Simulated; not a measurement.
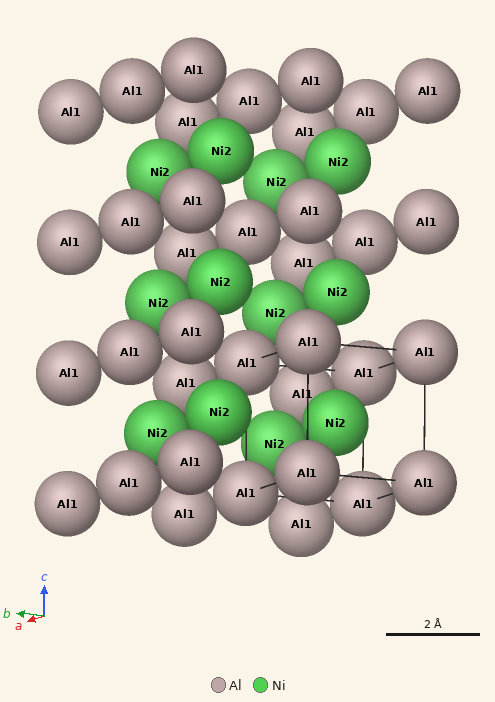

The structure (spheres-only view of the cell of the calculation, repeated 2 × 2 × 3, seen at an oblique angle; atoms are numbered from 1 in the order of the input).

**Two runs on AlNi**

System: AlNi (2 atoms in the cell).
Method of the first run: DFT, PBEsol, all-electron LAPW, scalar-relativistic, spin-polarised.

The structure derives from an entry of the Crystallography Open Database. Text and figures count atoms from 1; the logs count them from 0 in places.

**Input, the first run**
```yaml
crystal:
  lattice:
    - [2.881, -0.014405, -0.014405]
    - [-0.014405, 2.881, -0.014405]
    - [-0.014405, -0.014405, 2.881]
  atoms:
    - { symbol: Al, position: [0.0, 0.0, 0.0] }
    - { symbol: Ni, position: [0.5, 0.5, 0.5], spin: 1.5 }
magnetization:
  spin_polarized: true
kpoints:
  mp_grid: { grid: [13, 13, 13] }
  band_path:
    path:
      - [0.0, 0.0, 0.0]
      - [0.5, 0.0, 0.0]
      - [0.5, -0.5, 0.5]
      - [0.4901240068, -0.5098759932, 0.4901240068]
      - [0.4901240068, 0.4901240068, 0.4901240068]
      - [0.0, 0.0, 0.0]
      - [0.5, -0.5, 0.0]
    npoints: 5
scf:
  occupations: { method: fermi_dirac, width: 0.05 }
hamiltonian:
  xc: pbesol
  pseudopotentials: { kind: all_electron, lapw: { basis_error: 0.0005 } }
output:
  forces: true
  stress: true
  eigenvalues: true
```

Launched with:
```bash
dft run input.yaml --threads 1 --pin off --max-ram 3072MiB --backend cpu --events-out ev --progress --plain --runs-dir out
```

Hardware: 1 thread of Intel Xeon (Granite Rapids), 64 GiB of memory available, shared host.

**Output, shortened to warnings, some set-up lines, iterations and results (the first run)**
```
WARN: the starting moments were not kept: the SCF closed with an absolute magnetisation of 2.8e-7 μB, where they sum to 1.5 μB in size (1 site). That is at most 0.1 of that sum. Measured as dr2_m measures the in/out step, that magnetisation stands 2.3e-15 eV from none, at or under the dr2_threshold of 1.0e-7 eV: it is no larger than a step whose dr2_m would equal this threshold. The system may …
Basis set: ecut = 284.4603384762665 eV, 251 PW (Γ), exchange–correlation at level 2
Symmetry: 12 space group operations
k-points: 231 of 2197
Initial density: superposition of atomic densities (chi_scale 0.1, normalization cell)
[...]
SCF iter   1: F=—  HF=-47944.368687 eV  |F-HF|=—  |Δ(HF+E_count)|=         —  Δρ=5.38e-2 (↑3.47e-2 ↓5.38e-2)  dr2=4.29e-1  dr2_m=3.89e-1  M=0.111 μB ∫|m|=0.202 μB  β_m=0.30  …
SCF iter   2: F=—  HF=-47944.263859 eV  |F-HF|=—  |Δ(HF+E_count)|=   1.05e-1  Δρ=3.76e-2 (↑2.67e-2 ↓3.76e-2)  dr2=1.89e-1  dr2_m=2.06e-1  M=0.078 μB ∫|m|=0.160 μB  β_m=0.65  …
SCF iter   3: F=—  HF=-47945.275878 eV  |F-HF|=—  |Δ(HF+E_count)|=    1.01e0  Δρ=2.32e-2 (↑1.77e-2 ↓2.32e-2)  dr2=5.51e-1  dr2_m=2.48e-3  M=0.007 μB ∫|m|=0.034 μB  β_m=0.46  …
SCF iter   4: F=—  HF=-47944.044177 eV  |F-HF|=—  |Δ(HF+E_count)|=    1.23e0  Δρ=1.80e-3 (↑1.73e-3 ↓1.80e-3)  dr2=1.02e-3  dr2_m=1.70e-4  M=0.003 μB ∫|m|=0.025 μB  β_m=0.63  …
SCF iter   5: F=—  HF=-47944.044976 eV  |F-HF|=—  |Δ(HF+E_count)|=   7.99e-4  Δρ=6.91e-4 (↑6.91e-4 ↓5.29e-4)  dr2=1.18e-4  dr2_m=1.33e-5  M=0.002 μB ∫|m|=0.013 μB  β_m=0.81  …
SCF iter   6: F=—  HF=-47944.045147 eV  |F-HF|=—  |Δ(HF+E_count)|=   1.70e-4  Δρ=6.84e-5 (↑6.84e-5 ↓4.33e-5)  dr2=2.82e-7  dr2_m=6.23e-7  M=0.000 μB ∫|m|=0.003 μB  β_m=0.86  …
SCF iter   7: F=—  HF=-47944.045152 eV  |F-HF|=—  |Δ(HF+E_count)|=   5.59e-6  Δρ=1.77e-5 (↑1.18e-5 ↓1.77e-5)  dr2=7.01e-8  dr2_m=3.79e-8  M=0.000 μB ∫|m|=0.001 μB  β_m=0.85  …
SCF iter   8: F=—  HF=-47944.045152 eV  |F-HF|=—  |Δ(HF+E_count)|=   2.51e-7  Δρ=3.63e-6 (↑3.26e-6 ↓3.63e-6)  dr2=2.29e-9  dr2_m=2.20e-9  M=0.000 μB ∫|m|=0.000 μB  β_m=0.82  …
SCF iter   9: F=—  HF=-47944.045152 eV  |F-HF|=—  |Δ(HF+E_count)|=   1.08e-8  Δρ=9.79e-7 (↑9.79e-7 ↓6.98e-7)  dr2=7.96e-10  dr2_m=2.70e-11  M=-0.000 μB ∫|m|=0.000 μB  …
SCF iter  10: F=—  HF=-47944.045152 eV  |F-HF|=—  |Δ(HF+E_count)|=  2.55e-10  Δρ=1.94e-7 (↑1.94e-7 ↓1.44e-7)  dr2=1.40e-11  dr2_m=3.93e-12  M=-0.000 μB ∫|m|=0.000 μB  …
SCF iter  11: F=-47944.045152 eV  HF=-47944.045152 eV  |F-HF|=0.00e0  |Δ(HF+E_count)|=  2.91e-11  Δρ=2.59e-8 (↑1.45e-8 ↓2.59e-8)  dr2=3.20e-13  dr2_m=4.41e-14  M=0.000 μB …
SCF 1 converged in 11 iterations: F = -47944.045152 eV  dr2 = 3.20e-13
WARN: the starting moments were not kept: the SCF closed with an absolute magnetisation of 2.8e-7 μB, where they sum to 1.5 μB in size (1 site). That is at most 0.1 of that sum. Measured as dr2_m measures the in/out step, that magnetisation stands 2.3e-15 eV from none, at or under the dr2_threshold …
NSCF: frozen V_eff on 31 k-points
SCF converged after 11 iterations
Magnetization: 0.0000 μB (14.5000 up, 14.5000 down)
Absolute magnetization: 0.0000 μB (∫|ρ↑−ρ↓|)
Spin contamination: 0.0000 ħ² per cell (⟨S²⟩ above its minimum at these occupations)
Per-site moments (μB) at R_I (Å): [(3.21277608961168e-8, 1.137209002312107), (1.6286618276240006e-8, 1.3328599573009345)]
Free energy (F): -47944.045152 eV
Harris-Foulkes:  -47944.045152 eV  (|F-HF|=0.00e0)
Internal energy: -47944.040256 eV  (E = F + TS)
E sigma→0 (E₀):  -47944.042704 eV
Entropy (-TS):   -0.004896 eV (-2.448 meV/atom)
Fermi energy:    15.192458 eV
--- Per-component energies (eV) ---
  E_band       = -777.382468
  E_kinetic    = 48611.848318
  E_xc         = -2191.251305
  E_electrostatic = -94364.637269  (all electrons and nuclei)
  E_smearing   = -0.004896  (= −TS)
  E_closure    = 0.000000  (closes the sum)
  E_atoms      = -47930.834287  (free atoms, spherical and without spin; not in F)
[...]
```

For the second run the input was changed thus:
```diff
-    - [2.881, -0.014405, -0.014405]
-    - [-0.014405, 2.881, -0.014405]
-    - [-0.014405, -0.014405, 2.881]
+    - [2.881, -0.043215, -0.043215]
+    - [-0.043215, 2.881, -0.043215]
+    - [-0.043215, -0.043215, 2.881]
-      - [0.4901240068, -0.5098759932, 0.4901240068]
-      - [0.4901240068, 0.4901240068, 0.4901240068]
+      - [0.4710985464, -0.5289014536, 0.4710985464]
+      - [0.4710985464, 0.4710985464, 0.4710985464]
```

Predict how the results change.

With the same functional and potentials, the second run lies 11.8 meV per atom higher. The pressure goes from −3.33 to −2.82 GPa. The number of SCF iterations is the same. The plane waves at Γ go from 251 to 257.

**Output, shortened to warnings, some set-up lines, iterations and results (the second run)**
```
WARN: the starting moments were not kept: the SCF closed with an absolute magnetisation of 3.7e-7 μB, where they sum to 1.5 μB in size (1 site). That is at most 0.1 of that sum. Measured as dr2_m measures the in/out step, that magnetisation stands 5.7e-15 eV from none, at or under the dr2_threshold of 1.0e-7 eV: it is no larger than a step whose dr2_m would equal this threshold. The system may …
Basis set: ecut = 299.1831074107037 eV, 257 PW (Γ), exchange–correlation at level 2
Symmetry: 12 space group operations
k-points: 231 of 2197
Initial density: superposition of atomic densities (chi_scale 0.1, normalization cell)
[...]
SCF iter   1: F=—  HF=-47944.353211 eV  |F-HF|=—  |Δ(HF+E_count)|=         —  Δρ=5.53e-2 (↑3.56e-2 ↓5.53e-2)  dr2=4.49e-1  dr2_m=4.11e-1  M=0.114 μB ∫|m|=0.196 μB  β_m=0.30  …
SCF iter   2: F=—  HF=-47944.243241 eV  |F-HF|=—  |Δ(HF+E_count)|=   1.10e-1  Δρ=3.85e-2 (↑2.75e-2 ↓3.85e-2)  dr2=2.00e-1  dr2_m=2.17e-1  M=0.083 μB ∫|m|=0.155 μB  β_m=0.65  …
SCF iter   3: F=—  HF=-47945.172812 eV  |F-HF|=—  |Δ(HF+E_count)|=   9.30e-1  Δρ=2.39e-2 (↑1.81e-2 ↓2.39e-2)  dr2=5.74e-1  dr2_m=2.84e-3  M=0.007 μB ∫|m|=0.033 μB  β_m=0.46  …
SCF iter   4: F=—  HF=-47944.020312 eV  |F-HF|=—  |Δ(HF+E_count)|=    1.15e0  Δρ=1.76e-3 (↑1.72e-3 ↓1.76e-3)  dr2=1.11e-3  dr2_m=1.20e-4  M=0.003 μB ∫|m|=0.023 μB  β_m=0.62  …
SCF iter   5: F=—  HF=-47944.021373 eV  |F-HF|=—  |Δ(HF+E_count)|=         —  Δρ=7.16e-4 (↑7.16e-4 ↓5.63e-4)  dr2=1.46e-4  dr2_m=1.22e-5  M=0.002 μB ∫|m|=0.012 μB  β_m=0.81  …
SCF iter   6: F=—  HF=-47944.021611 eV  |F-HF|=—  |Δ(HF+E_count)|=   2.38e-4  Δρ=7.16e-5 (↑7.16e-5 ↓4.38e-5)  dr2=4.35e-7  dr2_m=6.38e-7  M=0.000 μB ∫|m|=0.003 μB  β_m=0.85  …
SCF iter   7: F=—  HF=-47944.021616 eV  |F-HF|=—  |Δ(HF+E_count)|=   4.70e-6  Δρ=1.75e-5 (↑1.36e-5 ↓1.75e-5)  dr2=3.57e-8  dr2_m=4.75e-8  M=0.000 μB ∫|m|=0.001 μB  β_m=0.86  …
SCF iter   8: F=—  HF=-47944.021616 eV  |F-HF|=—  |Δ(HF+E_count)|=   3.60e-8  Δρ=3.88e-6 (↑3.41e-6 ↓3.88e-6)  dr2=1.98e-9  dr2_m=2.54e-9  M=0.000 μB ∫|m|=0.000 μB  β_m=0.82  …
SCF iter   9: F=—  HF=-47944.021616 eV  |F-HF|=—  |Δ(HF+E_count)|=   1.06e-8  Δρ=1.07e-6 (↑1.07e-6 ↓9.21e-7)  dr2=1.11e-9  dr2_m=3.94e-11  M=-0.000 μB ∫|m|=0.000 μB  β_m=0.78 …
SCF iter  10: F=—  HF=-47944.021616 eV  |F-HF|=—  |Δ(HF+E_count)|=  3.57e-10  Δρ=2.26e-7 (↑2.26e-7 ↓2.01e-7)  dr2=2.52e-11  dr2_m=5.60e-12  M=-0.000 μB ∫|m|=0.000 μB  …
SCF iter  11: F=-47944.021616 eV  HF=-47944.021616 eV  |F-HF|=2.91e-11  |Δ(HF+E_count)|=  2.91e-11  Δρ=2.53e-8 (↑2.18e-8 ↓2.53e-8)  dr2=3.82e-13  dr2_m=6.02e-14  M=0.000 μB …
SCF 1 converged in 11 iterations: F = -47944.021616 eV  dr2 = 3.82e-13
WARN: the starting moments were not kept: the SCF closed with an absolute magnetisation of 3.7e-7 μB, where they sum to 1.5 μB in size (1 site). That is at most 0.1 of that sum. Measured as dr2_m measures the in/out step, that magnetisation stands 5.7e-15 eV from none, at or under the dr2_threshold …
NSCF: frozen V_eff on 31 k-points
SCF converged after 11 iterations
Magnetization: 0.0000 μB (14.5000 up, 14.5000 down)
Absolute magnetization: 0.0000 μB (∫|ρ↑−ρ↓|)
Spin contamination: 0.0000 ħ² per cell (⟨S²⟩ above its minimum at these occupations)
Per-site moments (μB) at R_I (Å): [(9.98027260834533e-9, 1.1155651126358643), (6.023751630834795e-8, 1.3046034639546917)]
Free energy (F): -47944.021616 eV
Harris-Foulkes:  -47944.021616 eV  (|F-HF|=2.91e-11)
Internal energy: -47944.016638 eV  (E = F + TS)
E sigma→0 (E₀):  -47944.019127 eV
Entropy (-TS):   -0.004977 eV (-2.489 meV/atom)
Fermi energy:    15.219591 eV
--- Per-component energies (eV) ---
  E_band       = -777.080618
  E_kinetic    = 48612.047808
  E_xc         = -2191.289616
  E_electrostatic = -94364.774831  (all electrons and nuclei)
  E_smearing   = -0.004977  (= −TS)
  E_closure    = 0.000000  (closes the sum)
  E_atoms      = -47930.834287  (free atoms, spherical and without spin; not in F)
[...]
```

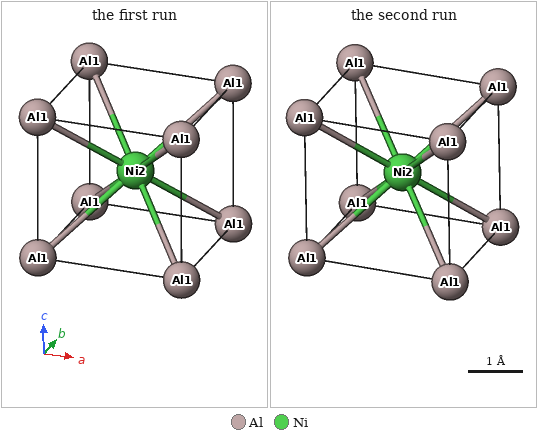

The two input geometries at one scale (ball-and-stick view of the cell of the calculation, seen at an oblique angle). No atom moves by more than 0.005 Å relative to the cell. The drawn cell changes as follows: a = b = c 2.881 → 2.882 Å (0.0 %), α 90.6° → 91.7°, β 90.6° → 91.7°, γ 90.6° → 91.7°; the volume changes by −0.1 %. Among the contacts that change: Al1–Ni2 2.470 → 2.420 Å.

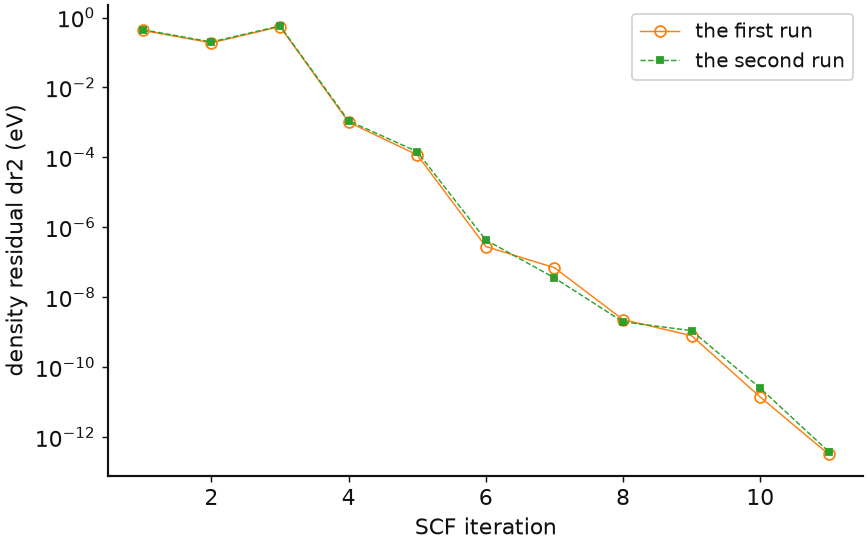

Convergence of the two runs: density residual dr2 against the SCF iteration. The first run takes 11 iterations in all, and the second run takes 11.

**The two runs side by side**

| quantity | the first run | the second run |
| --- | --- | --- |
| outcome | converged | converged |
| free energy per atom (eV) | −23972.0226 | −23972.0108 |
| energy per atom, smearing taken to zero (eV) | −23972.0214 | −23972.0096 |
| net moment of the cell (μB) | 0.00 | 0.00 |
| absolute moment of the cell (μB) | 0.00 | 0.00 |
| pressure (GPa) | −3.33 | −2.82 |
| volume per atom (Å³) | 11.96 | 11.95 |
| largest force (eV/Å) | 0.000 | 0.000 |
| SCF iterations | 11 | 11 |
| irreducible k-points | 231 | 231 |
| plane waves at Γ | 251 | 257 |
| wall time (shared host) | 51 s | 56 s |

For both runs: Warnings: some starting moments were not kept.
